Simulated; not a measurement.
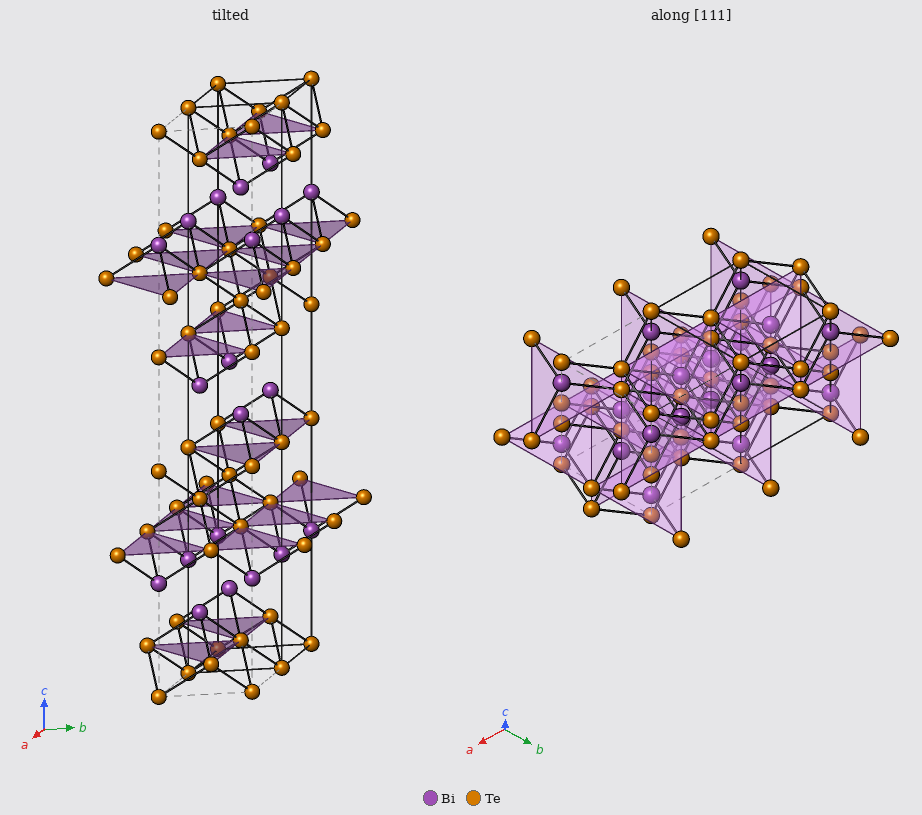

Polyhedral drawing of the structure, looking slightly off an axis and along [111]. Shown are 2×1×1 repeats of the conventional unit cell, one of them outlined in solid lines. Some neighbours outside the box are added. Cell: a = 4.468 Å, b = 4.468 Å, c = 27.415 Å, α = 90.00°, β = 90.00°, γ = 120.00°.

Caption:

- Chemical formula Bi2Te3.
- The symmetry is that of R-3m (No. 166), on a rhombohedral (trigonal R) lattice.
- It has 15 atoms to the cell (6 Bi, 9 Te).
- Neighbours within bonding distance: Bi 3 and Te 6. Not all metal-metal contacts are counted.

The model was built from a structure as deposited in the Crystallography Open Database. Earlier steps of the study, as a rule a relaxation of our own, may have changed the cell and positions, so they can lie some per cent off the listed ones. The program was used for an electronic-structure calculation on it.

Run time: the LDA phonon run behind this took 31 min (wall time) on 4 threads of virtual AMD Turin (Zen 5), with a peak memory of 10 GiB. The host was shared, so the time is rough. The program was a development build.
